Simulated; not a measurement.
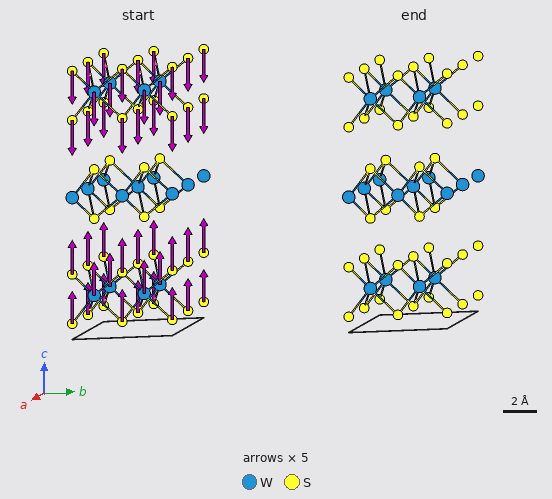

The structure of crystalline WS2 (set up in P3m1) before (left) and after (right) a relaxation, at one scale. The purple arrows give the displacements (the part carried along by the change of the cell is left out), 5 times their true length.

Style: ball-and-stick. Shown: the 2 × 2 repeat of the cell, outlined in the plane, without the vacuum, slightly off an axis.

The run lets cell and atoms move.

All numbers below come from Kohn-Sham DFT of a periodic cell, PBEsol with D4, built-in PAW.

Input
```yaml
crystal:
  lattice:
    - [3.1829541699, 0.0, 0.0]
    - [-1.591477085, 2.7565191702, 0.0]
    - [0.0, 0.0, 28.53221786]
  atoms:
    - { symbol: W, position: [0.6666666667, 0.3333333333, 0.43436168] }
    - { symbol: W, position: [0.6666666667, 0.3333333333, 0.88553378] }
    - { symbol: W, position: [0.0, 0.0, 0.65928643] }
    - { symbol: S, position: [0.6666666667, 0.3333333333, 0.60462521] }
    - { symbol: S, position: [0.0, 0.0, 0.37971025] }
    - { symbol: S, position: [0.0, 0.0, 0.83084828] }
    - { symbol: S, position: [0.6666666667, 0.3333333333, 0.71395221] }
    - { symbol: S, position: [0.0, 0.0, 0.48903042] }
    - { symbol: S, position: [0.0, 0.0, 0.94018573] }
hamiltonian:
  xc: pbesol
  pseudopotentials: { kind: paw }
  dispersion: d4
kpoints:
  mp_grid: { grid: [10, 10, 1] }
scf:
  occupations: { method: fermi_dirac, width: 0.05 }
output:
  forces: true
  stress: true
  eigenvalues: true
  write_density: true
  write_potential: true
  elf: true
  volumetric_format: npy
relax:
  f_tol: 0.01
  max_steps: 40
  cell: { stress_tol: 0.05 }
```

Launched with:
```bash
dft run input.yaml --threads 4 --pin off --max-ram 11264MiB --backend cpu --events-out ev --progress --plain --runs-dir out
```

### Summarise the run.

The energy falls by 19.3 meV per atom in 3 accepted moves (5 points after the start). The largest force component goes from 0.17 to 0.0013 eV/Å. The line search rejected the trial step at point 1 of the run, counted from 0. At 1 point the geometry stayed and the basis and grid were re-selected for the new cell (energy shift of 0.2 meV per atom at most each time). The atom that moves furthest relative to the cell and the layer's centre is an S atom (0.45 Å along the normal (−c)). By element the largest moves are S 0.45 Å, W 0.44 Å. In the plane the drawn cell goes a 6.366 → 6.256 Å (−1.7 %), b 6.366 → 6.256 Å (−1.7 %). Some distances before and after: W–W 3.183 → 3.128 Å, S–W 2.410 → 2.394 Å. Within 0.06 Å the space group is P-6m2 at the start and P-6m2 at the end; at a tighter tolerance it can be lower. At step 1 the optimiser overshot: the energy rose above the start, and later steps came back.

Time and hardware: a run of the PBEsol+D4 cell relaxation behind this (9 atoms in its input) took 57 s (wall time) on 4 threads of Arm Neoverse N1, with a peak memory of 0.67 GiB. The host was shared, so the time is rough. The program was a development build.
